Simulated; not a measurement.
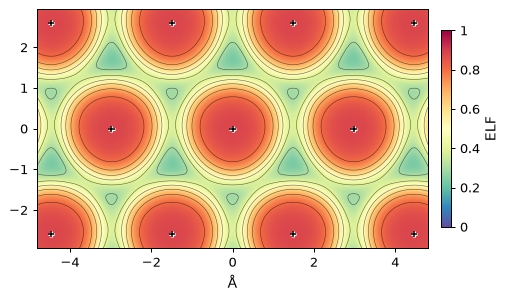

The ELF on a plane through atoms (crosses mark nuclei in the plane).

Method: Kohn-Sham DFT of a periodic cell, PBEsol, all-electron PAW datasets made for the crystal.

Candidates:
A. Ge, a = 2.98 Å, b = 5.19 Å, c = 4.73 Å, α = 90.00°, β = 90.00°, γ = 90.00°. Space group Cmcm; a structure from a database of computed crystals, not necessarily the ambient phase.
B. BiTe, a = 6.47 Å, b = 6.47 Å, c = 6.47 Å, α = 90.00°, β = 90.00°, γ = 90.00°. Space group Fm-3m.

Question: Which candidate gave the map?

Answer: Candidate A: Ge on the (001) plane of the conventional cell, which holds Ge. Ge–Ge (2.98 Å): the ELF is about 0.40 at the midpoint.

Time and hardware: of two timed runs behind this, the shorter needed 2 s of wall time and the longer 4.6 s, on 1 to 2 threads of Arm Neoverse V2 or Intel Xeon 6975P-C (Granite Rapids). Shared hosts; development build.
